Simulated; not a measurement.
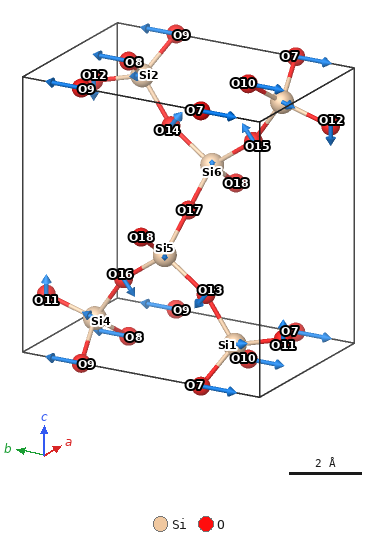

This is a relaxation of crystalline SiO₂ (set up in Pmma). The starting structure is drawn; blue arrows show the displacements (the part carried along by the change of the cell is left out), 20 times their true length.

The picture is a ball-and-stick view of the cell of the calculation, seen from a free direction.

Case: volume × 1.06, shape and atoms relaxed.

Level of theory: DFT r2SCAN, scalar-relativistic, plane waves, PAW.

Input
```yaml
crystal:
  lattice:
    - [5.3257839775, 0.0, 0.0]
    - [0.0, 7.6887429159, 0.0]
    - [0.0, 0.0, 8.1923210244]
  atoms:
    - { symbol: Si, position: [0.25, 0.2050065744, 0.1081019841] }
    - { symbol: Si, position: [0.75, 0.7949934256, 0.8918980159] }
    - { symbol: Si, position: [0.75, 0.2050065744, 0.8918980159] }
    - { symbol: Si, position: [0.25, 0.7949934256, 0.1081019841] }
    - { symbol: Si, position: [0.25, 0.5, 0.38540509] }
    - { symbol: Si, position: [0.75, 0.5, 0.61459491] }
    - { symbol: O, position: [0.0, 0.2474009103, 0.0] }
    - { symbol: O, position: [0.5, 0.7525990897, 0.0] }
    - { symbol: O, position: [0.0, 0.7525990897, 0.0] }
    - { symbol: O, position: [0.5, 0.2474009103, 0.0] }
    - { symbol: O, position: [0.25, 0.0, 0.1618297543] }
    - { symbol: O, position: [0.75, 0.0, 0.8381702457] }
    - { symbol: O, position: [0.25, 0.3258439657, 0.2710014367] }
    - { symbol: O, position: [0.75, 0.6741560343, 0.7289985633] }
    - { symbol: O, position: [0.75, 0.3258439657, 0.7289985633] }
    - { symbol: O, position: [0.25, 0.6741560343, 0.2710014367] }
    - { symbol: O, position: [0.5, 0.5, 0.5] }
    - { symbol: O, position: [0.0, 0.5, 0.5] }
basis:
  ecutwfc: 500
kpoints:
  mp_grid: { grid: [4, 4, 4] }
hamiltonian:
  xc: r2scan
scf:
  occupations: { method: gaussian, width: 0.02 }
output:
  forces: true
  stress: true
  eigenvalues: true
relax:
  adjacent_minimum: "off"
  f_tol: 0.01
  max_steps: 30
  cell: { stress_tol: 0.1, fix: [volume] }
```

Run as
```bash
dft run input.yaml --threads 4 --pin off --max-ram 10240MiB --backend cpu --events-out ev --progress --plain --runs-dir out
```

What did the optimiser do to the structure, and how much energy did it gain?

Answer. The largest moves relative to the cell, 0.059 Å, are those of O7, O8, O9 and O10. O7 goes along −b. Largest moves by element: O 0.059 Å, Si 0.022 Å. The drawn cell changes at constant volume: a 5.326 → 5.321 Å (−0.1 %), b 7.689 → 7.736 Å (+0.6 %), c 8.192 → 8.149 Å (−0.5 %). Among the contacts that change: Si1–O10 1.632 → 1.625 Å, Si1–O11 1.637 → 1.631 Å. Among the angles between lasting bonds that change: Si3–O15–Si6 159.8° → 162.4°, Si1–O7–Si3 157.0° → 159.4°. The space group stays Pmma (No. 51). The energy falls by 25.5 meV per cell of the calculation in 4 accepted moves (5 points after the start). The largest force component goes from 0.24 to 0.0058 eV/Å. Pressure: −6.29 GPa at the start and −5.51 GPa at the end. The SCF was repeated once at an unchanged geometry on a basis and grid sized afresh for the cell, which shifted the energy by less than 0.05 meV per cell of the calculation at most.

The r2SCAN fixed-volume relaxation behind this (18 atoms in its input) took 2.5 min on 4 threads of Intel Xeon Platinum 8175M (Skylake/Cascade Lake), with a peak memory of 1.9 GiB. The host was shared, so the time is rough. The program was a development build.
